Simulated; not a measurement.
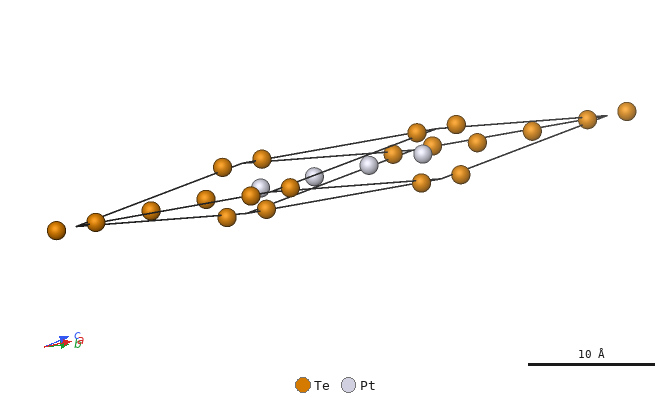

This spheres-only model is shown from a general direction. The simulation cell is drawn as a box.

This input was run:
```yaml
crystal:
  lattice:
    - [2.0292728482, 1.1716012251, 17.5207318139]
    - [-2.0292728482, 1.1716012251, 17.5207318139]
    - [0.0, -2.3432024503, 17.5207318139]
  atoms:
    - { symbol: Te, position: [0.1410820515, 0.1410820515, 0.1410820515] }
    - { symbol: Te, position: [0.8589179485, 0.8589179485, 0.8589179485] }
    - { symbol: Te, position: [0.0370302376, 0.0370302376, 0.0370302376] }
    - { symbol: Te, position: [0.9629697624, 0.9629697624, 0.9629697624] }
    - { symbol: Te, position: [0.2445610963, 0.2445610963, 0.2445610963] }
    - { symbol: Te, position: [0.7554389037, 0.7554389037, 0.7554389037] }
    - { symbol: Pt, position: [0.3472404255, 0.3472404255, 0.3472404255] }
    - { symbol: Pt, position: [0.6527595745, 0.6527595745, 0.6527595745] }
    - { symbol: Pt, position: [0.4485577115, 0.4485577115, 0.4485577115] }
    - { symbol: Pt, position: [0.5514422885, 0.5514422885, 0.5514422885] }
basis:
  ecutwfc: 420
kpoints:
  mp_grid: { grid: [12, 12, 12] }
  band_path:
    path:
      - [[0.0, 0.0, 0.0], [0.5, 0.5, 0.5], [0.83035232, 0.16964768, 0.5]]
      - [[0.5, -0.16964768, 0.16964768], [0.5, 0.0, 0.0], [0.0, 0.0, 0.0], [0.33482384, -0.33482384, 0.0]]
      - [[0.66517616, 0.0, 0.33482384], [0.5, 0.0, 0.5], [0.0, 0.0, 0.0]]
    npoints: 14
hamiltonian:
  xc: pbe
scf:
  occupations: { method: gaussian, width: 0.1 }
  n_extra_bands: 25
output:
  forces: true
  stress: true
  eigenvalues: true
  populations: true
  dos: { projected: true, de: 0.02, nscf_kmesh: { grid: [15, 15, 15] } }
  bader: true
  write_density: true
  write_potential: true
  elf: true
  volumetric_format: npy
```
Run as:
```sh
dft run input.yaml --threads 4 --pin off --max-ram 8192MiB --backend cpu --events-out ev --progress --plain --runs-dir out
```

All computed values are from DFT PBE, scalar-relativistic, plane waves, PAW. Settings: an energy cutoff of 420 eV, 12×12×12 k-mesh, Gaussian smearing of 0.1 eV, no spin polarisation.

Predict the Bader charges.

Te +0.23 to +0.35 e; Pt -0.46 to -0.37 e.

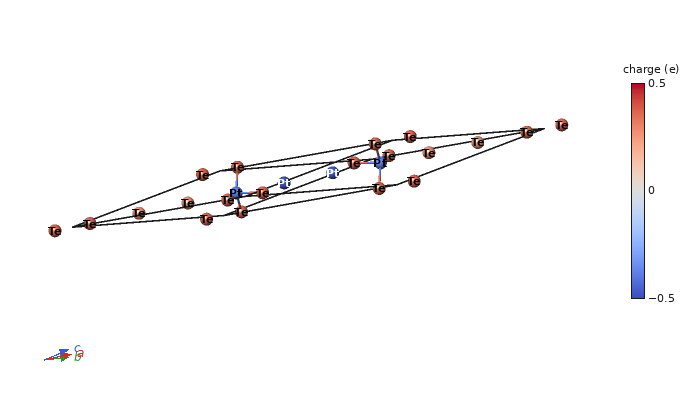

The atoms coloured by those charges.

Its origin is a structure as deposited in the Crystallography Open Database. Earlier steps of the study may have refined or changed the cell and positions. It was the input of a calculation with the program.

Timing: the PBE single point behind this (10 atoms in its input) took 8.5 min (wall time) on 4 threads of Intel Xeon at 2.5 GHz (Skylake/Cascade Lake), with a peak memory of 5.5 GiB. The host was shared, so the time is rough. The program was a development build.
